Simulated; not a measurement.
System: Ti.

```xyz
2
Lattice="2.9235 0.0000 0.0000 -1.4618 2.5318 0.0000 0.0000 0.0000 4.6193" Properties=species:S:1:pos:R:3 pbc="T T T"
Ti    1.4618    0.8439    3.4645
Ti    0.0000    1.6879    1.1548
```

Space group P6₃/mmc; computed pressure about 2 GPa in this cell.

Computed with Kohn-Sham DFT of a periodic cell, PBE, built-in PAW.

### What will maps of the valence pseudo-density and electron localisation function show?

Ti–Ti (2.92 Å): ρ at the midpoint is about 0.19 e/Å³; the ELF is about 0.25 at the midpoint; no localised pair shows between them.
The ELF has a maximum of about 0.75 in the space between the atoms, on no atom or two-centre bond.

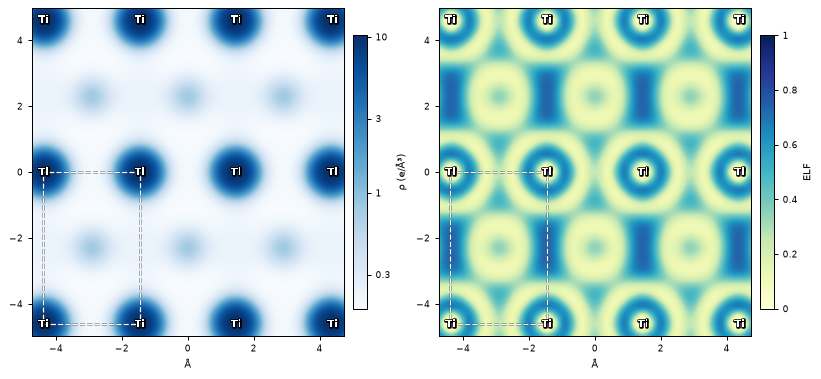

Computed valence pseudo-density and electron localisation function on the (100) plane of the conventional cell, in this order. Atoms just off the plane (Ti, 0.8 Å away) can leave unmarked features too.

Core electrons are frozen (PAW), and the valence fields are smoothed inside the atomic spheres.

The PBE cell relaxation behind this (2 atoms in its input) took 5.1 s of wall time on 2 threads of Arm Neoverse V2, with a peak memory of 0.32 GiB. The host was shared with other jobs. The program was a development build.
